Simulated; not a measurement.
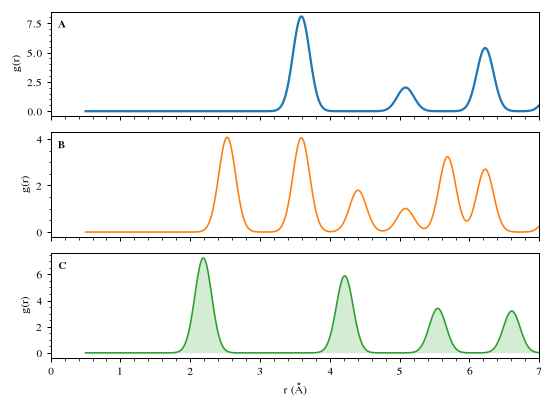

Calculated partial radial distribution functions of ZrO2, each distance broadened by a Gaussian of σ = 0.12 Å. It is based on a calculation's input that goes back to an entry of the Crystallography Open Database (an earlier step may have relaxed or displaced it).

```cif
data_structure
_symmetry_space_group_name_H-M 'Fm-3m'
_symmetry_Int_Tables_number 225
_cell_length_a 5.0894
_cell_length_b 5.0894
_cell_length_c 5.0894
_cell_angle_alpha 90.000
_cell_angle_beta 90.000
_cell_angle_gamma 90.000
_cell_volume 131.83
loop_
_atom_site_label
_atom_site_type_symbol
_atom_site_symmetry_multiplicity
_atom_site_Wyckoff_symbol
_atom_site_fract_x
_atom_site_fract_y
_atom_site_fract_z
_atom_site_occupancy
Zr1 Zr 4 a 0.00000 0.00000 0.00000 1
O1 O 8 c 0.25000 0.75000 0.75000 1
```

### Assign each lettered curve to its atom pair.

panel A is Zr–Zr (first distance 3.60 Å); panel B is O–O (first distance 2.54 Å); panel C is Zr–O (first distance 2.20 Å).

### Give the first two coordination shells of each pair (distances closer than 0.12 Å counted as one shell; neighbours averaged over all atoms of the first element).

| pair | first shell (Å) | neighbours in it | second shell (Å) | neighbours in the second |
| --- | --- | --- | --- | --- |
| Zr–Zr | 3.60 | 12 Zr per Zr | 5.09 | 6 |
| O–O | 2.54 | 6 O per O | 3.60 | 12 |
| Zr–O | 2.20 | 8 O per Zr | 4.22 | 24 |

Cost: the HSE06 single point behind this (3 atoms in its input) needed 3 s (wall time) on 4 threads of Arm Neoverse V2, with a peak memory of 0.48 GiB. Command: `dft run input.yaml --threads 4 --pin off --max-ram 3686MiB --backend cpu --events-out ev --progress --plain --runs-dir out`. The host was shared, so the time is rough. The program was a development build.
